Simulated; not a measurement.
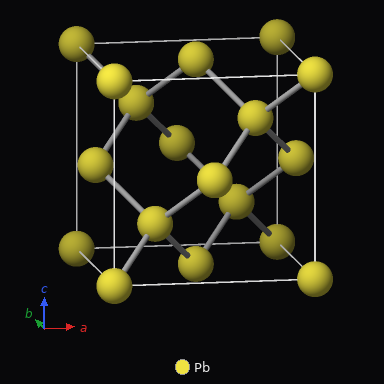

Shown here is a ball-and-stick view of the crystal, taken slightly off an axis. The conventional unit cell is drawn as a box.

Cell constants: a = 6.809 Å, b = 6.878 Å, c = 6.947 Å, α = 90.00°, β = 90.00°, γ = 90.00°.

Question: What is the cell content?

Answer: 8 (lead), counting shared atoms by their share.

Question: Determine the space group.

Answer: Fddd (No. 70), with Pb on 8a.

Question: What is the coordination of Pb?

Answer: Four Pb in a tetrahedral arrangement at about 3.0 Å.

The structure comes from a structure listed in the Materials Project. The cell was then strained or its atoms displaced on purpose. An electronic-structure calculation with the program was run on it.

Time and hardware: the LDA single point behind this (2 atoms in its input) took 19 s (wall time) on one thread (processor not recorded). The program was a development build.
